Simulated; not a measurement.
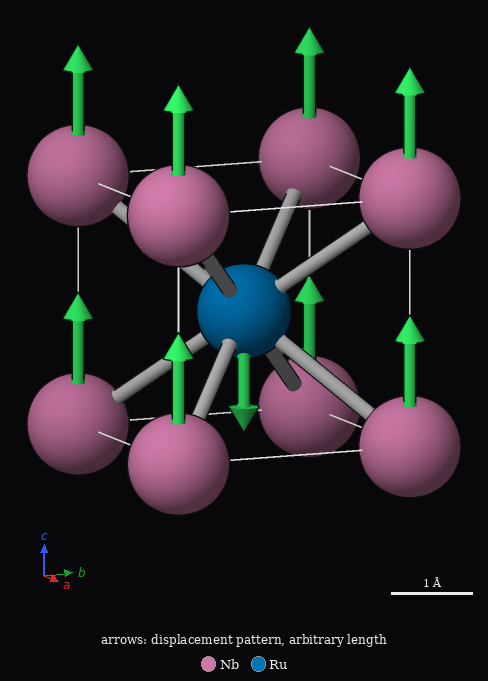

The lowest optical mode of a crystal of NbRu, space group Pm-3m (No. 221), at the zone centre. The green arrows are the displacements of the atoms (eigenvector over the root of the mass), of arbitrary overall length and sign. The picture is a ball-and-stick view of the cell of the calculation, seen slightly off an axis.

Theory: DFT PBEsol, scalar-relativistic, plane waves, PAW. (plane-wave cutoff 420 eV; k-point mesh 14 × 14 × 14; occupations fermi dirac; smearing width 0.15 eV; no spin polarisation)

The frequencies depend somewhat on the k-mesh and the smearing.

Is this crystal at a minimum with respect to the drawn distortion?

Yes: this softest mode has a real frequency, and so have all others here. That speaks for this wave vector alone: the rest of the zone isn't judged here. This is the T₁u mode (triply degenerate; one member of the set is drawn) at 138 cm⁻¹, the only optical level, infrared-active by symmetry. The Nb sublattice moves against the Ru sublattice, along c; the kinetic energy is shared as Nb 52 %, Ru 48 %. In this calculation the crystal has no gap, so free carriers would screen its infrared response.

Time and hardware: a run of the PBEsol phonon calculation behind this needed 48 s of wall time on one thread of Arm Neoverse V1, with a peak memory of 0.76 GiB. The command was `dft run input.yaml --threads 1 --pin off --max-ram 3072MiB --backend cpu --events-out ev --progress --plain --runs-dir out`. The host was shared, and the program was a development build.
